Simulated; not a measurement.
# Single-point calculation of CaCd2P2

System: CaCd2P2 (5 atoms in the cell).
Method: DFT, r2SCAN, plane waves, PAW, no spin polarisation.

The structure derives from an entry of the Crystallography Open Database. The geometry comes from this level: r2SCAN. It belongs to a series of runs on one base structure; here: kpoints.mp_grid.grid = [8, 8, 1]. Figures and captions count atoms from 1; the log counts them from 0 in places.

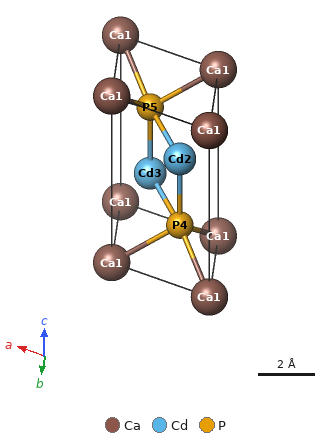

Fig. 1: The structure as given in the input (ball-and-stick view of the cell of the calculation, seen at an oblique angle; atoms are numbered from 1 in the order of the input). An atom can appear more than once, as a periodic image. Near neighbours in the periodic cell (some may lie outside the picture): Ca has 6 P at 3.00 Å; Cd has 4 P at 2.62 to 2.80 Å; P has 3 Ca at 3.00 Å and 4 Cd at 2.62 to 2.80 Å.

**Input file**
```yaml
crystal:
  lattice:
    - [4.2883000901, 0.0, 0.0]
    - [-2.144150045, 3.7137768171, 0.0]
    - [0.0, 0.0, 7.0413065322]
  atoms:
    - { symbol: Ca, position: [0.0, 0.0, 0.0] }
    - { symbol: Cd, position: [0.3333333333, 0.6666666667, 0.6382130178] }
    - { symbol: Cd, position: [0.6666666667, 0.3333333333, 0.3617869822] }
    - { symbol: P, position: [0.3333333333, 0.6666666667, 0.2408415278] }
    - { symbol: P, position: [0.6666666667, 0.3333333333, 0.7591584722] }
kpoints:
  mp_grid: { grid: [8, 8, 1] }
hamiltonian:
  xc: r2scan
scf:
  occupations: { method: fixed }
  n_extra_bands: 5
output:
  forces: true
  stress: true
  eigenvalues: true
```

Run on 4 threads of Arm Neoverse V1, 112 GiB of memory available, shared host.

Launched with:
```bash
dft run input.yaml --threads 4 --pin off --max-ram 4608MiB --backend cpu --events-out ev --progress --plain --runs-dir out
```

**Output**
```
scf.n_extra_bands = 5 over 30 filled bands (N_el = 60.0): the run solves 35 bands
Engine: dft, aarch64-unknown-linux-gnu
Pseudopotentials: kind: paw
Pseudopotential: Ca, paw, valence charge 10, recommended cutoff 500 eV (meta_gga), Ca.paw
Pseudopotential: Cd, paw, valence charge 20, recommended cutoff 500 eV (meta_gga), Cd.paw
Pseudopotential: P, paw, valence charge 5, recommended cutoff 500 eV (meta_gga), P.paw
Functional definition: r2SCAN
  parameter k0 = 0.174
  parameter k1 = 0.065
  parameter a1 = 4.9479
  exchange = r2scan_x(k0 = k0, k1 = k1, a1 = a1)
  correlation = r2scan_c
Crystal: 5 atoms, lattice volume = 112.138 Å³
Basis set: ecut = 500 eV, 2839 PW (Γ), exchange–correlation on 128×128×216 points (64 copies of the dense FFT grid, shifted against one another)
Bands: 35, of which v1, the nominal top of the filled ones, is band 30 counted from 1 (29 counted from 0)
Symmetry: 12 space group operations
Space group: P-3m1 (ITA 164), of the structure as read, at distance tolerance 4.8e-5 Å
k-points: 10 of 64
Non-local potential: Ca, projectors of the file, l = 0: 3, l = 1: 2, l = 2: 2
Non-local potential: Cd, projectors of the file, l = 0: 3, l = 1: 2, l = 2: 2, l = 3: 1
Non-local potential: P, projectors of the file, l = 0: 2, l = 1: 2, l = 2: 2
PAW form: soft (Blöchl's): semilocal exchange-correlation on the pseudo side does not see the compensation charge
PAW frozen core: Ca, regenerated for the run's functional (the file was generated under x = pbe(κ = 0.804, μ = 0.2195149727645171), c = pbe(β = 0.06672455060314922))
PAW frozen core: Cd, regenerated for the run's functional (the file was generated under x = pbe(κ = 0.804, μ = 0.2195149727645171), c = pbe(β = 0.06672455060314922))
PAW frozen core: P, regenerated for the run's functional (the file was generated under x = pbe(κ = 0.804, μ = 0.2195149727645171), c = pbe(β = 0.06672455060314922))
PAW one-centre angular grid: Ca, 302 points (default); XC on 160 Gauss nodes
PAW one-centre angular grid: Cd, 590 points (default); XC on 160 Gauss nodes
PAW one-centre angular grid: P, 302 points (default); XC on 160 Gauss nodes
Initial density: superposition of atomic densities (neutral atoms: chi_scale 0, normalization atom), corrected by the library's trained network
Initial wavefunctions: pseudopotential atomic-orbital guess
Functional: x = r2scan, c = r2scan; τ floored in thin density (d = 2e-4 eV/Å³)
SCF iter   1: F=—  HF=-19880.292111 eV  |F-HF|=—  |Δ(HF+E_count)|=         —  Δρ=5.94e-3  dr2=4.20e-2  dr2_τ=2.82e-2  ethr=1.77e-3  ⟨swp⟩=5.1  Hψ=1208  notcnv=0  defer=28
preconditioner: auto → Resta (q_TF=auto, 2.458 Å⁻¹)  ε∞=4.2  [insulator: Δε(μ)=1.287 eV  Ē_g=12.695 eV  n_scr=22 (ndim 8)  ℏωp=22.7 eV  f_vac=0.021  ε∞_Penn≈4.2]
SCF iter   2: F=—  HF=-19880.342537 eV  |F-HF|=—  |Δ(HF+E_count)|=   5.04e-2  Δρ=3.16e-3  dr2=9.18e-3  dr2_τ=6.21e-4  ethr=6.99e-5  ⟨swp⟩=3.3  Hψ=680  notcnv=0  defer=30
SCF iter   3: F=—  HF=-19880.342209 eV  |F-HF|=—  |Δ(HF+E_count)|=   3.28e-4  Δρ=8.39e-4  dr2=8.62e-4  dr2_τ=4.15e-5  ethr=1.53e-5  ⟨swp⟩=3.8  Hψ=600  notcnv=0  defer=30
SCF iter   4: F=—  HF=-19880.342443 eV  |F-HF|=—  |Δ(HF+E_count)|=   2.33e-4  Δρ=2.23e-4  dr2=7.13e-5  dr2_τ=3.80e-6  ethr=1.44e-6  ⟨swp⟩=2.0  Hψ=566  notcnv=0  defer=30
SCF iter   5: F=—  HF=-19880.342488 eV  |F-HF|=—  |Δ(HF+E_count)|=   4.55e-5  Δρ=7.14e-5  dr2=5.33e-6  dr2_τ=3.30e-7  ethr=1.19e-7  ⟨swp⟩=2.0  Hψ=526  notcnv=0  defer=30
SCF iter   6: F=—  HF=-19880.342490 eV  |F-HF|=—  |Δ(HF+E_count)|=   2.29e-6  Δρ=1.71e-5  dr2=3.74e-7  dr2_τ=2.28e-8  ethr=8.88e-9  ⟨swp⟩=2.6  Hψ=698  notcnv=0  defer=30
SCF iter   7: F=-19880.342491 eV  HF=-19880.342491 eV  |F-HF|=1.38e-8  |Δ(HF+E_count)|=   1.10e-7  Δρ=4.55e-6  dr2=2.56e-8  dr2_τ=1.21e-9  ethr=1.67e-10  ⟨swp⟩=15.2  Hψ=2199  notcnv=0
SCF 1 converged in 7 iterations: F = -19880.342491 eV  dr2 = 2.56e-8
  greatest PAW one-centre occupation: 1.001 electrons in one spin orbital (limit 2), on the Cd atom at site 2 (counted from 0), in its partial waves of l = 1
SCF converged after 7 iterations
Free energy (F): -19880.342491 eV
Harris-Foulkes:  -19880.342491 eV  (|F-HF|=1.38e-8)
Internal energy: -19880.342491 eV  (E = F + TS)
E sigma→0 (E₀):  -19880.342491 eV
Fermi energy:    9.459155 eV
--- Per-component energies (eV) ---
  E_band       = -1111.736233
  E_kinetic    = 1427.758700
  E_local      = -8749.340692  (includes V_loc(G=0)·N_el)
  E_nonlocal   = 196.959184
  E_hartree    = 3987.275899
  E_xc         = -591.975825
  E_vxc        = -818.171797  (∫ρ·V_xc dr)
  E_paw        = -10225.377397  (= ΣΔE_a)
  E_vpaw       = -1195.666142  (= ΣTr[D̂ρ^β])
  E_aug_tail   = 0.000008  (compensation charges beyond the density's cutoff)
  E_vtau       = 52.177777  (kinetic-family band-sum trace: ∫τ·v_τ [+ j·A + Jᵃ·Aᵃ] dr)
  E_ewald      = -5924.110478
  E_core_change = -1.531891  (= ΣΔE_core)
  E_smearing   = -0.000000  (= −TS)
  E_closure    = 0.000000  (closes the sum)
  Σ components = -19880.342491   (vs F -19880.342491, Δ=0.00e0)
--- Forces (eV/Å), atoms counted from 1 ---
  atom   1  Ca    -0.00000000     0.00000000     0.00000000
  atom   2  Cd    -0.00000000     0.00000000     0.22359921
  atom   3  Cd     0.00000000    -0.00000000    -0.22359921
  atom   4  P      0.00000000     0.00000000     0.04253712
  atom   5  P     -0.00000000     0.00000000    -0.04253712
  max |Σ_I F_I| component: 2.78e-17 eV/Å
--- Stress (GPa, compression-positive) ---
        1.247472       0.000000       0.000000
        0.000000       1.247472       0.000000
        0.000000       0.000000      -4.270527
  P = ⅓ Tr σ = -0.5919 GPa (-5.919 kbar)
--- Band table (eV; the first three rows and the last of 10) ---
  k-point 0: bands = ["-95.9457", "-95.9443", "-56.1038", "-56.0950", "-56.0917", "-56.0917", "-56.0848", "-56.0848", "-33.0515", "-13.2521", "-13.1476", "-13.1476", "-2.0256", "-1.4535", "0.2221", "0.2221", "0.2724", "0.2724", "0.6081", "0.6081", "0.7926", "0.9592", "0.9592", "1.0435", "4.5180", "8.2623", "8.2623", "9.4134", "9.4592", "9.4592", "10.8082", "10.9495", "12.3398", "12.5764", "12.5764"]
  k-point 1: bands = ["-95.9456", "-95.9444", "-56.1037", "-56.0960", "-56.0918", "-56.0908", "-56.0848", "-56.0847", "-33.0510", "-13.2502", "-13.1560", "-13.1495", "-1.9366", "-1.4337", "0.2473", "0.2507", "0.2968", "0.2972", "0.5812", "0.6044", "0.7937", "0.9118", "0.9576", "1.1490", "4.6895", "7.4356", "8.1134", "8.4140", "9.1766", "9.3000", "11.3176", "11.5431", "12.5198", "12.9878", "13.1617"]
  k-point 2: bands = ["-95.9455", "-95.9445", "-56.1033", "-56.0978", "-56.0921", "-56.0895", "-56.0850", "-56.0845", "-33.0500", "-13.2454", "-13.1760", "-13.1539", "-1.7219", "-1.3949", "0.3112", "0.3131", "0.3498", "0.4162", "0.5931", "0.6014", "0.7672", "0.8235", "0.9525", "1.3745", "5.1410", "6.0914", "7.0567", "7.7606", "8.6678", "8.6978", "11.5291", "11.8922", "13.2864", "13.5096", "13.5242"]
  k-point 9: bands = ["-95.9451", "-95.9449", "-56.1017", "-56.1009", "-56.0928", "-56.0870", "-56.0860", "-56.0840", "-33.0483", "-13.2373", "-13.1934", "-13.1779", "-1.3727", "-1.3658", "0.3229", "0.4641", "0.4822", "0.5359", "0.5844", "0.6904", "0.7036", "0.8789", "1.4991", "1.5778", "4.8163", "5.1627", "5.8159", "6.9172", "7.3730", "7.5607", "12.5381", "12.6355", "12.8058", "13.4148", "14.0295"]
```

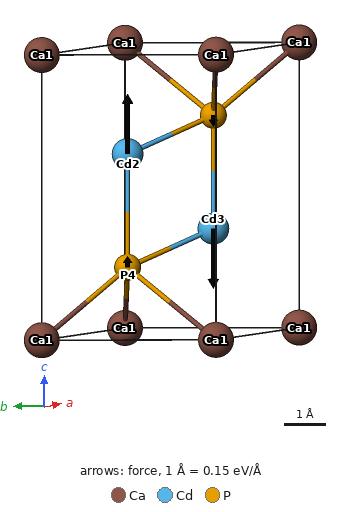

Fig. 2: Forces on the atoms as black arrows (ball-and-stick view of the cell of the calculation, seen at an oblique angle; atoms are numbered from 1 in the order of the input). The largest act on Cd2, Cd3 (0.22 eV/Å). 

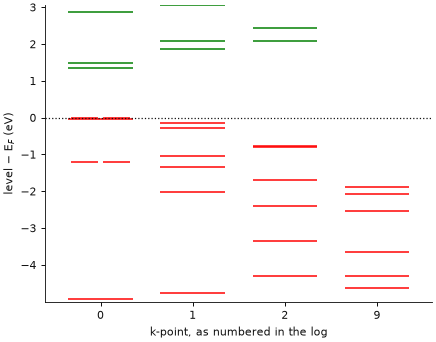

Fig. 3: Kohn–Sham levels near the Fermi level (dotted) at the few k-points that the log prints; levels within 0.02 eV of each other stand side by side. Among these points the highest filled and lowest empty levels are 1.35 eV apart, which is the gap on the mesh.

**Key numbers**

```csv
quantity,value
outcome,converged
space group (tolerance 0.01 Å),P-3m1 (164)
electrons treated,60
free energy,−19880.3425 eV
Fermi energy,9.459 eV
gap on the k-point mesh,1.35 eV
pressure,−0.59 GPa
largest force (length of the vector),0.224 eV/Å
wall time,2.5 s (CPU time 8.8 s)
peak memory,0.62 GiB
```

Settings chosen away from the usual ones: kpoints.mp_grid.grid = [8, 8, 1]. So coarse a mesh can miss the band edges, so the true gap of this method can be much smaller, or zero. The k-point mesh is coarse for a cell of this size, so the results may not be converged.
